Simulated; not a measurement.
System: MgSe, space group P6_3mc (No. 186).

The given structure:
```yaml
crystal:
  lattice:
    - [4.22147, 0.00000, 0.00000]
    - [-2.11073, 3.65590, 0.00000]
    - [0.00000, 0.00000, 6.81672]
  atoms:
    - { symbol: Mg, position: [0.66667, 0.33333, 0.49831] }
    - { symbol: Mg, position: [0.33333, 0.66667, 0.99831] }
    - { symbol: Se, position: [0.66667, 0.33333, 0.87669] }
    - { symbol: Se, position: [0.33333, 0.66667, 0.37669] }
```

How it was computed, with an electronic-structure code: biaxial strain in the xy plane and strain along z of a crystal, fractional coordinates fixed, by plane-wave density functional theory with PAW datasets, free energies less that of the undisturbed cell. Level: PBE, no spin polarisation.

wave cutoff 420 eV; k mesh 6×6×4; occupations Gaussian; smearing width 0.05 eV; k shift (0, 0, 0) (mesh steps); start as given.

Predict the map of the energy change over strain zz and strain xx = yy. The grid: strain zz −0.03, −0.015, 0, 0.015, 0.03 ; strain xx = yy −0.03, −0.015, 0, 0.015, 0.03.

At the origin a neighbouring grid point lies 1.11 meV/atom lower, so the given structure isn't at the minimum of this landscape. The energy change is least, −1.11 meV/atom, at strain zz of 0 and strain xx = yy of 0.015, and largest, 52.20 meV/atom, at strain zz of −0.03 and strain xx = yy of −0.03. Near the origin the softest direction lies along strain zz, turned by about 14° so that strain xx = yy takes the opposite sign; the curvature across the valley is 2.8 times that along it.

Energy change (meV/atom); rows strain xx = yy, columns strain zz:
|  | −0.03 | −0.015 | 0 | 0.015 | 0.03 |
| --- | --- | --- | --- | --- | --- |
| −0.03 | 52.20 | 39.71 | 31.78 | 27.81 | 27.30 |
| −0.015 | 27.59 | 16.80 | 10.52 | 8.17 | 9.22 |
| 0 | 13.95 | 4.74 | 0.00 | −0.86 | 1.65 |
| 0.015 | 9.92 | 2.19 | −1.11 | −0.58 | 3.29 |
| 0.03 | 14.29 | 7.97 | 6.01 | 7.85 | 12.99 |

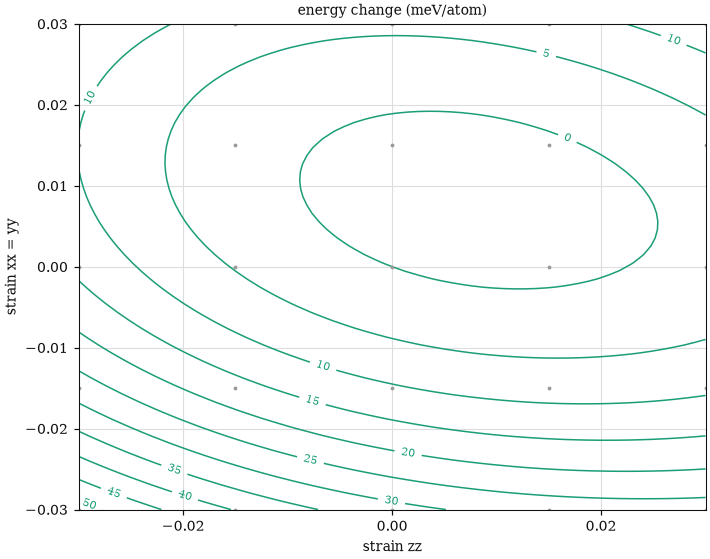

Caveats: reference crystal is not relaxed.

Run times: 25 of the runs behind this (PBE single point; inputs of 4 atoms) took 2.3 to 2.8 s of wall time each (median 2.6 s), on one thread (processor not recorded). The program was a development build.
